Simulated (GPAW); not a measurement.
This input was run:

run.py:
```python
import numpy as np
from ase.dft.bandgap import bandgap
from ase.io import read, write
from ase.units import GPa
from gpaw import GPAW, PW
from gpaw.spinorbit import soc_eigenstates

atoms = read('InAs.cif')

calc = GPAW(mode=PW(600),
            xc='MGGA_X_TASK+LDA_C_PW',
            kpts={'size': (6, 6, 6), 'gamma': True},
            occupations={'name': 'fermi-dirac', 'width': 0.05},
            nbands=18,
            convergence={'density': 1e-05, 'energy': 1e-05},
            maxiter=150,
            txt='gpaw.txt')
atoms.calc = calc
energy = atoms.get_potential_energy()
forces = atoms.get_forces()
stress = atoms.get_stress()
calc.write('gs.gpw')
write('result.traj', atoms)
print(f'Energy: {energy:.6f} eV')
print('Forces (eV/A):')
print(forces.round(4))
print('Stress (GPa):', (stress / GPa).round(3))
print('Fermi level:', round(calc.get_fermi_level(), 4), 'eV')
print(f'Gap: {bandgap(calc)[0]:.4f} eV, direct: {bandgap(calc, direct=True)[0]:.4f} eV')

path = atoms.cell.bandpath('GXWKGLUWLK,UX', npoints=100, eps=1e-4)
bs_calc = calc.fixed_density(kpts=path, symmetry='off', nbands=30,
                             convergence={'bands': 'CBM+6.0', 'eigenstates': 1e-6}, txt='bands.txt')
bs = bs_calc.band_structure()
bs.write('bs.json')
print(f'Gap on the path: {bandgap(bs_calc)[0]:.4f} eV')

soc = soc_eigenstates(bs_calc, theta=90, phi=0, ignore_xc_potential=True)
np.savetxt('soc_bands.dat', soc.eigenvalues(), fmt='%.4f')
mesh = soc_eigenstates('gs.gpw', theta=90, phi=0, ignore_xc_potential=True)
np.savetxt('soc_mesh.dat', mesh.eigenvalues(), fmt='%.4f')
print('Fermi level with spin-orbit coupling:', round(mesh.fermi_level, 4), 'eV')
```

InAs.cif:
```cif
data_InAs
_cell_length_a 4.26809653
_cell_length_b 4.26809653
_cell_length_c 4.26809653
_cell_angle_alpha 60.00000000
_cell_angle_beta 60.00000000
_cell_angle_gamma 60.00000000
_space_group_name_H-M_alt 'P1'
_space_group_name_Hall 'P 1'
_space_group_IT_number 1
loop_
_space_group_symop_operation_xyz
'x,y,z'
loop_
_atom_site_label
_atom_site_type_symbol
_atom_site_symmetry_multiplicity
_atom_site_Wyckoff_symbol
_atom_site_fract_x
_atom_site_fract_y
_atom_site_fract_z
_atom_site_occupancy
In1 In 1 a 0.0000000000 0.0000000000 0.0000000000 1
As1 As 1 a 0.7500000000 0.7500000000 0.7500000000 1
```

System: zincblende InAs, space group F-43m, 2 atoms in the primitive cell.

Level of theory: TASK, GPAW PAW data sets (gpaw-data 1.2.1), spin-orbit coupling, no magnetisation, 6×6×6 k mesh, 600 eV cutoff; code GPAW.

What will the band structure look like? The path is Γ–X–W–K–Γ–L–U–W–L–K|U–X.

The bands leave a gap. The gap along this path is 0.72 eV and direct: both edges lie at Γ. The valence-band top at Γ is fourfold; a twofold level follows 0.35 eV lower. The direct gaps are 5.17 eV at X, 5.23 eV at U and 5.23 eV at K.

Spin-orbit coupling was added after a scalar SCF, so levels and gaps hold it while energy, forces, pressure and moments don't. This program's spin-orbit splittings come out too wide for heavy elements. The PAW data sets were made with another functional. The cell is at 6 GPa in this functional.

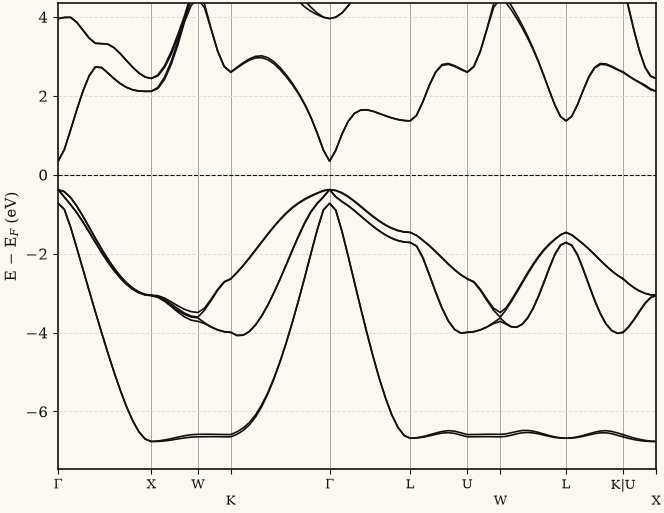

Band structure. Energies are counted from the Fermi level.

Run time: the TASK band structure behind this (2 atoms in its input) took 84 s of wall time on one thread of Intel Xeon 6975P-C (Granite Rapids). The host was shared with other jobs.
